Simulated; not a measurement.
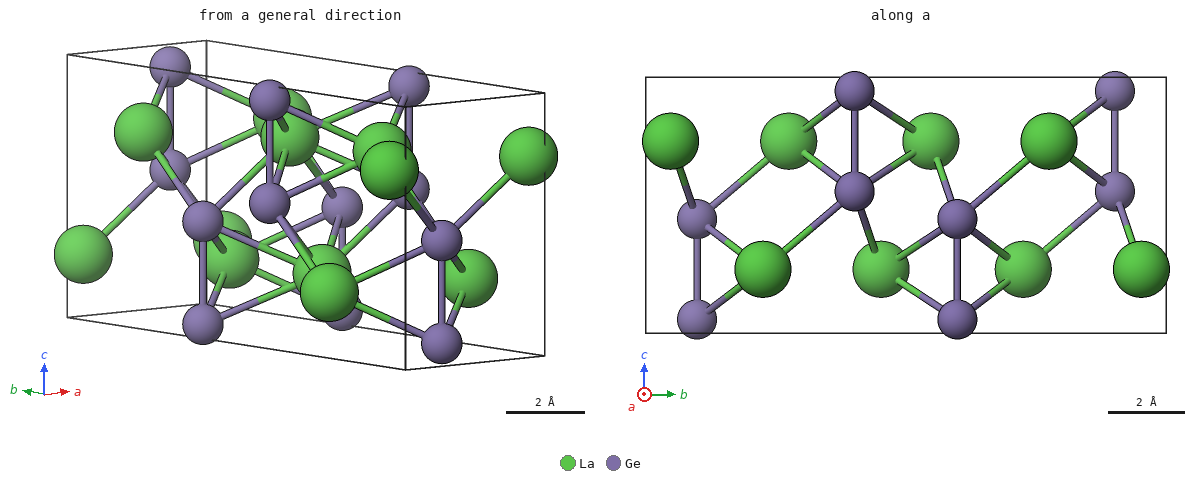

A ball-and-stick picture of a crystal structure, seen from a general direction and along the a axis. The parallelepiped is the conventional unit cell.

Edges and angles: a = 4.594 Å, b = 13.824 Å, c = 6.801 Å, α = 90.00°, β = 90.00°, γ = 90.00°.

Counted as bonded: Ge–Ge up to 2.78 Å, Ge–La up to 4.00 Å (cut-off distances).

Which compound is drawn?

LaGe. The cell holds 8 La, 8 Ge, counting shared atoms by their share.

Lattice type?

Base-centred orthorhombic.

Give the space group.

Cmcm (No. 63), with La on 4c, La on 4c and Ge on 8f.

Origin of the cell: a structure as deposited in the Crystallography Open Database. What is shown is the relaxed result from the program, DFT PBE, scalar-relativistic, plane waves, PAW.

Cost: the PBE cell relaxation behind this (8 atoms in its input) took 1.9 min (wall time) on 4 threads of Arm Neoverse V2, with a peak memory of 1.2 GiB. The host was shared, and the program was a development build.
